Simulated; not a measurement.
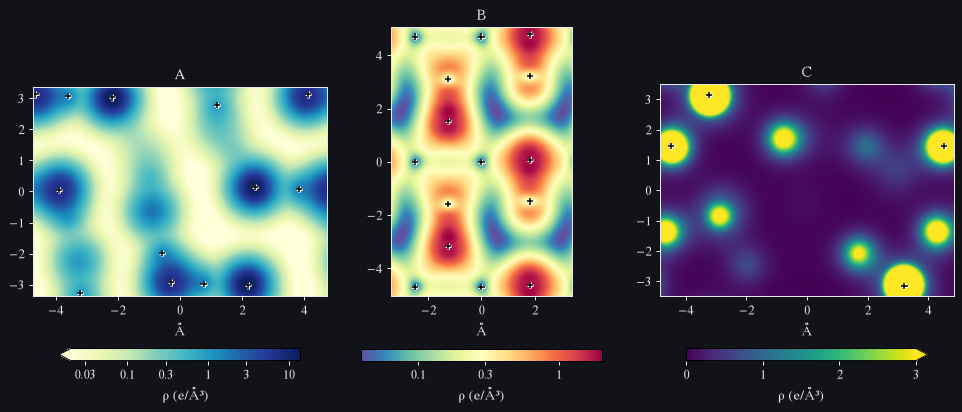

The valence electron density of 3 systems, each on a plane through atoms (crosses mark nuclei in the plane).

Level of theory: DFT, PBE, plane-wave PAW, default files, scalar-relativistic.

System 1: H3OF, the (111) plane of the conventional cell. Space group Pnma.

```cif
data_structure
_symmetry_space_group_name_H-M 'P 1'
_symmetry_Int_Tables_number 1
_cell_length_a 6.2100
_cell_length_b 4.1720
_cell_length_c 6.1950
_cell_angle_alpha 90.000
_cell_angle_beta 90.000
_cell_angle_gamma 90.000
_cell_volume 160.50
loop_
_atom_site_label
_atom_site_type_symbol
_atom_site_fract_x
_atom_site_fract_y
_atom_site_fract_z
_atom_site_occupancy
H1 H 0.38828 0.45402 0.26463 1
H2 H 0.11172 0.54598 0.76463 1
H3 H 0.88828 0.04598 0.23537 1
H4 H 0.61172 0.95402 0.73537 1
H5 H 0.61172 0.54598 0.73537 1
H6 H 0.88828 0.45402 0.23537 1
H7 H 0.11172 0.95402 0.76463 1
H8 H 0.38828 0.04598 0.26463 1
H9 H 0.30269 0.25000 0.04761 1
H10 H 0.19731 0.75000 0.54761 1
H11 H 0.80269 0.25000 0.45239 1
H12 H 0.69731 0.75000 0.95239 1
O1 O 0.41377 0.25000 0.17273 1
O2 O 0.08623 0.75000 0.67273 1
O3 O 0.91377 0.25000 0.32727 1
O4 O 0.58623 0.75000 0.82727 1
F1 F 0.35184 0.75000 0.37713 1
F2 F 0.14816 0.25000 0.87713 1
F3 F 0.85184 0.75000 0.12287 1
F4 F 0.64816 0.25000 0.62287 1
```

System 2: BeB2C2, the (100) plane of the conventional cell. Space group Pmmn; a structure from a database of computed crystals, not necessarily the ambient phase.

System 3: TeO2, the (111) plane of the conventional cell. Space group P4₁2₁2; not relaxed (largest force 1.0 eV/Å); computed pressure about 8 GPa in this cell.

```
Te O
1.0
     4.80820    0.00000    0.00000
     0.00000    4.80820    0.00000
     0.00000    0.00000    7.61200
Te O
4 8
Direct
  0.02680 0.02680 0.00000
  0.47320 0.52680 0.25000
  0.97320 0.97320 0.50000
  0.52680 0.47320 0.75000
  0.13860 0.25760 0.18620
  0.24240 0.63860 0.43620
  0.86140 0.74240 0.68620
  0.75760 0.36140 0.93620
  0.63860 0.24240 0.56380
  0.74240 0.86140 0.31380
  0.36140 0.75760 0.06380
  0.25760 0.13860 0.81380
```

> Which map belongs to which system?

Panel A is system 1, H3OF: the plane holds H, O and F. O–H (1.04 Å): the density is about 3.5 e/Å³ at the midpoint. Panel B is system 2, BeB2C2: the plane holds Be, B and C. B–C (1.57 Å): ρ at the midpoint is about 1.4 e/Å³. Panel C is system 3, TeO2: the plane holds Te and O. Te–O (2.12 Å): ρ is about 0.63 e/Å³ halfway.

Timing: 3 timed runs behind this (inputs of 12 to 20 atoms) took 15 to 27 s of wall time each, on one thread of Intel Xeon 6975P-C (Granite Rapids) or Intel Xeon Platinum 8375C (Ice Lake). Launch command of the longest: `dft run input.yaml --threads 1 --pin off --max-ram 2560MiB --backend cpu --events-out ev --progress --plain --runs-dir out`. The hosts were shared with other jobs. The program was a development build.
